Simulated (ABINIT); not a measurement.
## LuBi: phonon bands calculation (part 1 of 4)

The run: phonon bands calculation of LuBi (Fm-3m, 2 atoms in the cell). Method and program: Kohn-Sham DFT of a periodic cell, LDA, JTH PAW LDA v2.0, no spin polarisation (ABINIT 10.8.3).

The structure derives from a Materials Project entry.

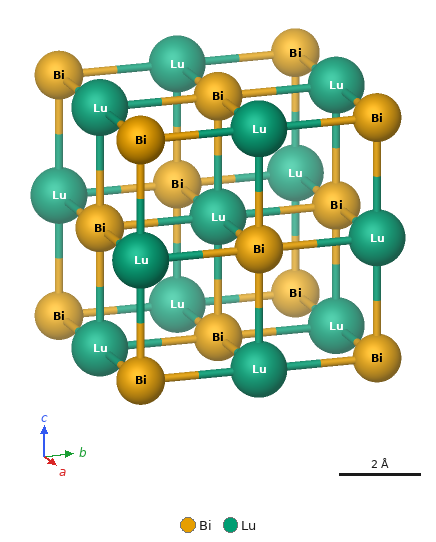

*The structure as given in the input (ball-and-stick view of the cell 4 times as large as that of the calculation, set on its symmetry axes, seen slightly off an axis). An atom can appear more than once, as a periodic image.*

Near neighbours in the periodic cell (some may lie outside the picture): Bi has 6 Lu at 3.10 Å; Lu has 6 Bi at 3.10 Å.

The input:
```
ndtset 4

pp_dirpath "./"
pseudos "Bi.LDA_PW-JTH.xml, Lu.LDA_PW-JTH.xml"

acell 3*1.0 Angstrom
rprim
     0.0000000000     3.1019669897     3.1019669897
     3.1019669897     0.0000000000     3.1019669897
     3.1019669897     3.1019669897     0.0000000000
ntypat 2
znucl 83 71
natom 2
typat 1 2
xred
            0.0            0.0            0.0
            1/2            1/2            1/2

ecut 598.650497 eV
pawecutdg 44.0

ngkpt 6 6 6
nshiftk 1
shiftk 0.0 0.0 0.0

ixc 7

nband 28
occopt 7
tsmear 0.00499791

nstep 80

prteig 0
prtebands 0
prtwf 0
prtden 0
prtpot 0

kptopt1 1
tolvrs1 1.0e-11
prtwf1 1
tolwfr1 1.0e-14
nbdbuf1 4
nline1 6

rfphon2 1
rfatpol2 1 2
rfdir2 1 1 1
getwfk2 1
kptopt2 2
nqpt2 1
qpt2 0.0 0.0 0.0
tolvrs2 1.0e-8

rfphon3 1
rfatpol3 1 2
rfdir3 1 1 1
getwfk3 1
kptopt3 3
nqpt3 1
qpt3 1/2 0.0 0.0
tolvrs3 1.0e-8

rfphon4 1
rfatpol4 1 2
rfdir4 1 1 1
getwfk4 1
kptopt4 3
nqpt4 1
qpt4 1/2 1/2 0.0
tolvrs4 1.0e-8
```

File mrgddb.in:
```
merged_DDB
LuBi
4
runo_DS1_DDB
runo_DS2_DDB
runo_DS3_DDB
runo_DS4_DDB
```

File anaddb.abi:
```
ddb_filepath "merged_DDB"
output_file "anaddb.abo"
outdata_prefix "ana"
asr 2
chneut 0
dipdip 0
dieflag 0
enunit 0
ifcflag 1
brav 1
ngqpt 2 2 2
nqshft 1
q1shft 0.0 0.0 0.0
nqpath 10
ndivsm 6
qpath
     0.0000000000     0.0000000000     0.0000000000
     0.5000000000     0.0000000000     0.5000000000
     0.5000000000     0.2500000000     0.7500000000
     0.3750000000     0.3750000000     0.7500000000
     0.0000000000     0.0000000000     0.0000000000
     0.5000000000     0.5000000000     0.5000000000
     0.6250000000     0.2500000000     0.6250000000
     0.5000000000     0.2500000000     0.7500000000
     0.5000000000     0.5000000000     0.5000000000
     0.3750000000     0.3750000000     0.7500000000
prtdos 2
ng2qpt 20 20 20
dosdeltae 2.0e-5
```

Run on 4 threads of AMD EPYC (Zen 5), 32 GiB of memory available, shared host.

Launch command:
```bash
mpirun --bind-to none -np 4 abinit run.abi > log 2>&1
mrgddb < mrgddb.in > mrgddb.log 2>&1
anaddb anaddb.abi > anaddb.log 2>&1
```

What the program printed:
```
.Version 10.8.3 of ABINIT
 DATASET    1 : space group Fm -3 m (#225); Bravais cF (face-center cubic)
================================================================================
 Values of the parameters that define the memory need for DATASET  1.
     intxc =       0    ionmov =       0      iscf =      17    lmnmax =      32
     lnmax =       8     mgfft =      36  mpssoang =       4    mqgrid =    3001
     natom =       2  nloc_mem =       2    nspden =       1   nspinor =       1
    nsppol =       1      nsym =      48    n1xccc =       1    ntypat =       2
    occopt =       7   xclevel =       1
       mpw =        1994          nfft =       46656          nkpt =          16
Pmy_natom=         1
 PAW method is used; the additional fine FFT grid is defined by:
   mgfftf=        50    nfftf =    125000
================================================================================
================================================================================

 DATASET    2 : space group Fm -3 m (#225); Bravais cF (face-center cubic)
================================================================================
 Values of the parameters that define the memory need for DATASET  2 (RF).
     intxc =       0      iscf =       7    lmnmax =      32     lnmax =       8
     mgfft =      36  mpssoang =       4    mqgrid =    3001     natom =       2
  nloc_mem =       2    nspden =       1   nspinor =       1    nsppol =       1
      nsym =      48    n1xccc =       1    ntypat =       2    occopt =       7
   xclevel =       1
      nfft =       46656          nkpt =         112
Pmy_natom=         1
================================================================================
================================================================================

 DATASET    3 : space group Fm -3 m (#225); Bravais cF (face-center cubic)
================================================================================
 Values of the parameters that define the memory need for DATASET  3 (RF).
     intxc =       0      iscf =       7    lmnmax =      32     lnmax =       8
     mgfft =      40  mpssoang =       4    mqgrid =    3001     natom =       2
  nloc_mem =       2    nspden =       1   nspinor =       1    nsppol =       1
      nsym =      48    n1xccc =       1    ntypat =       2    occopt =       7
   xclevel =       1
      nfft =       64000          nkpt =         216
Pmy_natom=         1
================================================================================
================================================================================

 DATASET    4 : space group Fm -3 m (#225); Bravais cF (face-center cubic)
================================================================================
 Values of the parameters that define the memory need for DATASET  4 (RF).
     intxc =       0      iscf =       7    lmnmax =      32     lnmax =       8
     mgfft =      36  mpssoang =       4    mqgrid =    3001     natom =       2
  nloc_mem =       2    nspden =       1   nspinor =       1    nsppol =       1
      nsym =      48    n1xccc =       1    ntypat =       2    occopt =       7
   xclevel =       1
      nfft =       46656          nkpt =         216
Pmy_natom=         1
================================================================================
================================================================================

--------------------------------------------------------------------------------
------------- Echo of variables that govern the present computation ------------
--------------------------------------------------------------------------------
 -outvars: echo values of preprocessed input variables --------
            acell      1.8897261259E+00  1.8897261259E+00  1.8897261259E+00 Bohr
              amu      2.08980370E+02  1.74967000E+02
             ecut      2.20000000E+01 Hartree
           getwfk1          0
           getwfk2          1
           getwfk3          1
           getwfk4          1
             iscf1         17
             iscf2          7
             iscf3          7
             iscf4          7
                       outvar_i_n : Printing only first  50 k-points.
              ixc           7
           jdtset        1    2    3    4
                       outvar_i_n : Printing only first  50 k-points.
           kptopt1          1
           kptopt2          2
           kptopt3          3
           kptopt4          3
         kptrlatt        6    0    0      0    6    0      0    0    6
          kptrlen      4.97395999E+01
            natom           2
            nband1         28
            nband2         28
            nband3         28
            nband4         28
           nbdbuf1          4
           nbdbuf2          2
           nbdbuf3          2
           nbdbuf4          2
           ndtset           4
            ngfft1         36      36      36
            ngfft2         36      36      36
            ngfft3         40      40      40
            ngfft4         36      36      36
          ngfftdg1         50      50      50
          ngfftdg2         50      50      50
          ngfftdg3         54      54      54
          ngfftdg4         54      54      54
             nkpt1         16
             nkpt2        112
             nkpt3        216
             nkpt4        216
            nline1          6
            nline2          4
            nline3          4
            nline4          4
             nqpt1          0
             nqpt2          1
             nqpt3          1
             nqpt4          1
            nstep          80
             nsym          48
           ntypat           2
                       prtocc : prtvol=0, do not print more k-points.
                       prtocc : prtvol=0, do not print more k-points.
                       prtocc : prtvol=0, do not print more k-points.
           occopt           7
        optdriver1          0
        optdriver2          1
        optdriver3          1
        optdriver4          1
        pawecutdg      4.40000000E+01 Hartree
           prtden           0
        prtebands           0
           prteig           0
            prtwf1          1
            prtwf2          0
            prtwf3          0
            prtwf4          0
              qpt1     0.00000000E+00  0.00000000E+00  0.00000000E+00
              qpt2     0.00000000E+00  0.00000000E+00  0.00000000E+00
              qpt3     5.00000000E-01  0.00000000E+00  0.00000000E+00
              qpt4     5.00000000E-01  5.00000000E-01  0.00000000E+00
           rfphon1          0
           rfphon2          1
           rfphon3          1
           rfphon4          1
            rprim      0.0000000000E+00  3.1019669897E+00  3.1019669897E+00
                       3.1019669897E+00  0.0000000000E+00  3.1019669897E+00
                       3.1019669897E+00  3.1019669897E+00  0.0000000000E+00
          spgroup         225
           tolvrs1     1.00000000E-11
           tolvrs2     1.00000000E-08
           tolvrs3     1.00000000E-08
           tolvrs4     1.00000000E-08
           tolwfr1     1.00000000E-14
           tolwfr2     0.00000000E+00
           tolwfr3     0.00000000E+00
           tolwfr4     0.00000000E+00
           tsmear      4.99791000E-03 Hartree
            typat      1  2
           useylm           1
                       outvars : Printing only first  50 k-points.
           xangst      0.0000000000E+00  0.0000000000E+00  0.0000000000E+00
                       3.1019669897E+00  3.1019669897E+00  3.1019669897E+00
            xcart      0.0000000000E+00  0.0000000000E+00  0.0000000000E+00
                       5.8618680621E+00  5.8618680621E+00  5.8618680621E+00
             xred      0.0000000000E+00  0.0000000000E+00  0.0000000000E+00
                       5.0000000000E-01  5.0000000000E-01  5.0000000000E-01
            znucl       83.00000   71.00000

================================================================================

 chkinp: Checking input parameters for consistency, jdtset=   1.

 chkinp: Checking input parameters for consistency, jdtset=   2.

 chkinp: Checking input parameters for consistency, jdtset=   3.

 chkinp: Checking input parameters for consistency, jdtset=   4.

================================================================================
== DATASET  1 ==================================================================

--- !DatasetInfo
iteration_state: {dtset: 1, }
dimensions: {natom: 2, nkpt: 16, mband: 28, nsppol: 1, nspinor: 1, nspden: 1, mpw: 1994, }
cutoff_energies: {ecut:  22.0, pawecutdg:  44.0, }
electrons: {nelect:   4.00000000E+01, charge:   0.00000000E+00, occopt:   7.00000000E+00, tsmear:   4.99791000E-03, }
meta: {optdriver: 0, ionmov: 0, optcell: 0, iscf: 17, paral_kgb: 0, }
...

 Exchange-correlation functional for the present dataset will be:
  LDA: Perdew-Wang 92 LSD fit to Ceperley-Alder data - ixc=7
  J.P.Perdew and Y.Wang, PRB 45, 13244 (1992)

 Real(R)+Recip(G) space primitive vectors, cartesian coordinates (Bohr,Bohr^-1):
 R(1)=  0.0000000  5.8618681  5.8618681  G(1)= -0.0852970  0.0852970  0.0852970
 R(2)=  5.8618681  0.0000000  5.8618681  G(2)=  0.0852970 -0.0852970  0.0852970
 R(3)=  5.8618681  5.8618681  0.0000000  G(3)=  0.0852970  0.0852970 -0.0852970
 Unit cell volume ucvol=  4.0284513E+02 bohr^3
 Angles (23,13,12)=  6.00000000E+01  6.00000000E+01  6.00000000E+01 degrees

 Coarse grid specifications (used for wave-functions):

 getcut: wavevector=  0.0000  0.0000  0.0000  ngfft=  36  36  36
         ecut(hartree)=     22.000   => boxcut(ratio)=   2.05672

 Fine grid specifications (used for densities):

 getcut: wavevector=  0.0000  0.0000  0.0000  ngfft=  50  50  50
         ecut(hartree)=     44.000   => boxcut(ratio)=   2.02070

--- Pseudopotential description ------------------------------------------------
- pspini: atom type   1  psp file is ./Bi.LDA_PW-JTH.xml
 Pseudopotential format is: paw10
 basis_size (lnmax)=  6 (lmn_size= 18), orbitals=   0   0   1   1   2   2
 Spheres core radius: rc_sph= 2.41230754
 Shapefunction is BESSEL type: shapef(r,l)=aa(1,l)*jl(q(1,l)*r)+aa(2,l)*jl(q(2,l)*r)
 Radius for shape functions =  2.20555141
 Compensation charge density is not taken into account in XC energy/potential

- pspini: atom type   2  psp file is ./Lu.LDA_PW-JTH.xml
 Pseudopotential format is: paw10
 basis_size (lnmax)=  8 (lmn_size= 32), orbitals=   0   0   1   1   2   2   3   3
 Spheres core radius: rc_sph= 2.50723334
 Shapefunction is SIN type: shapef(r)=[sin(pi*r/rshp)/(pi*r/rshp)]**2
 Radius for shape functions =  2.31030136
 Compensation charge density is not taken into account in XC energy/potential

   4.01171592E+03                                ecore*ucvol(ha*bohr**3)
--------------------------------------------------------------------------------

================================================================================

--- !BeginCycle
iteration_state: {dtset: 1, }
solver: {iscf: 17, nstep: 80, nline: 6, wfoptalg: 10, }
tolerances: {tolwfr: 1.00E-14, tolvrs: 1.00E-11, }
...

     iter   Etot(hartree)      deltaE(h)  residm     nres2
 ETOT  1  -344.37245284248    -3.444E+02 2.630E+01 7.720E+01
 ETOT  2  -350.66736475013    -6.295E+00 1.237E-01 1.375E+01
 ETOT  3  -350.66798390782    -6.192E-04 8.093E+00 4.410E+01
 ETOT  4  -350.55863303091     1.094E-01 9.659E-02 6.665E+00
 ETOT  5  -350.55871961951    -8.659E-05 9.389E-04 2.691E+00
 ETOT  6  -350.55203526517     6.684E-03 3.170E-03 2.669E-02
 ETOT  7  -350.55218482340    -1.496E-04 2.477E-05 4.521E-03
 ETOT  8  -350.55215481817     3.001E-05 1.460E-04 8.934E-04
 ETOT  9  -350.55215675252    -1.934E-06 1.946E-06 1.747E-04
 ETOT 10  -350.55215443677     2.316E-06 3.222E-06 1.238E-05
 ETOT 11  -350.55215455833    -1.216E-07 9.785E-08 2.444E-06
 ETOT 12  -350.55215456949    -1.116E-08 1.080E-08 6.042E-08
 ETOT 13  -350.55215457134    -1.848E-09 1.332E-09 4.917E-08
 ETOT 14  -350.55215457125     8.589E-11 8.077E-11 2.136E-08
 ETOT 15  -350.55215457126    -9.607E-12 4.229E-12 1.447E-08
 ETOT 16  -350.55215457122     4.144E-11 3.686E-11 2.410E-09
 ETOT 17  -350.55215457121     6.139E-12 7.617E-12 4.462E-11
 ETOT 18  -350.55215457122    -5.059E-12 1.141E-13 2.395E-11
 ETOT 19  -350.55215457122    -3.809E-12 1.609E-14 1.526E-12
 ETOT 20  -350.55215457122    -7.958E-13 5.399E-14 1.351E-12
 ETOT 21  -350.55215457122     8.583E-12 9.598E-15 1.632E-13

 At SCF step   21  max residual=  9.60E-15 < tolwfr=  1.00E-14 AND nres2   =  1.63E-13 < tolvrs=  1.00E-11 =>converged.

 Cartesian components of stress tensor (hartree/bohr^3)
  sigma(1 1)=  1.45550398E-04  sigma(3 2)=  0.00000000E+00
  sigma(2 2)=  1.45550398E-04  sigma(3 1)=  0.00000000E+00
  sigma(3 3)=  1.45550398E-04  sigma(2 1)=  0.00000000E+00

--- !ResultsGS
iteration_state: {dtset: 1, }
comment   : Summary of ground state results
lattice_vectors:
- [  0.0000000,   5.8618681,   5.8618681, ]
- [  5.8618681,   0.0000000,   5.8618681, ]
- [  5.8618681,   5.8618681,   0.0000000, ]
lattice_lengths: [   8.28993,    8.28993,    8.28993, ]
lattice_angles: [ 60.000,  60.000,  60.000, ] # degrees, (23, 13, 12)
lattice_volume:   4.0284513E+02
convergence: {deltae:  8.583E-12, res2:  1.632E-13, residm:  9.598E-15, diffor: null, }
etotal    :  -3.50552155E+02
entropy   :   0.00000000E+00
fermie    :   2.46133760E-01
cartesian_stress_tensor: # hartree/bohr^3
- [  1.45550398E-04,   0.00000000E+00,   0.00000000E+00, ]
- [  0.00000000E+00,   1.45550398E-04,   0.00000000E+00, ]
- [  0.00000000E+00,   0.00000000E+00,   1.45550398E-04, ]
pressure_GPa:  -4.2822E+00
xred      :
- [  0.0000E+00,   0.0000E+00,   0.0000E+00, Bi]
- [  5.0000E-01,   5.0000E-01,   5.0000E-01, Lu]
cartesian_forces: # hartree/bohr
- [ -0.00000000E+00,  -0.00000000E+00,  -0.00000000E+00, ]
- [ -0.00000000E+00,  -0.00000000E+00,  -0.00000000E+00, ]
force_length_stats: {min:   0.00000000E+00, max:   0.00000000E+00, mean:   0.00000000E+00, }
...

 Integrated electronic density in atomic spheres:
 ------------------------------------------------
 Atom  Sphere_radius  Integrated_density
    1        2.41231         12.36169389
    2        2.50723         22.63357229

================================================================================

 ----iterations are completed or convergence reached----

 Mean square residual over all n,k,spin=   28.290E-16; max=  95.976E-16
 reduced coordinates (array xred) for    2 atoms
       0.000000000000      0.000000000000      0.000000000000
       0.500000000000      0.500000000000      0.500000000000
 rms dE/dt=  0.0000E+00; max dE/dt=  0.0000E+00; dE/dt below (all hartree)
    1       0.000000000000      0.000000000000      0.000000000000
    2       0.000000000000      0.000000000000      0.000000000000

 cartesian coordinates (angstrom) at end:
    1      0.00000000000000     0.00000000000000     0.00000000000000
    2      3.10196698970000     3.10196698970000     3.10196698970000

 cartesian forces (hartree/bohr) at end:
    1     -0.00000000000000    -0.00000000000000    -0.00000000000000
    2     -0.00000000000000    -0.00000000000000    -0.00000000000000
 frms,max,avg= 0.0000000E+00 0.0000000E+00   0.000E+00  0.000E+00  0.000E+00 h/b
```

The ABINIT run behind this took 11 min (wall time) on 4 MPI ranks of AMD EPYC 9R45 (Zen 5). The machine was shared with other jobs.
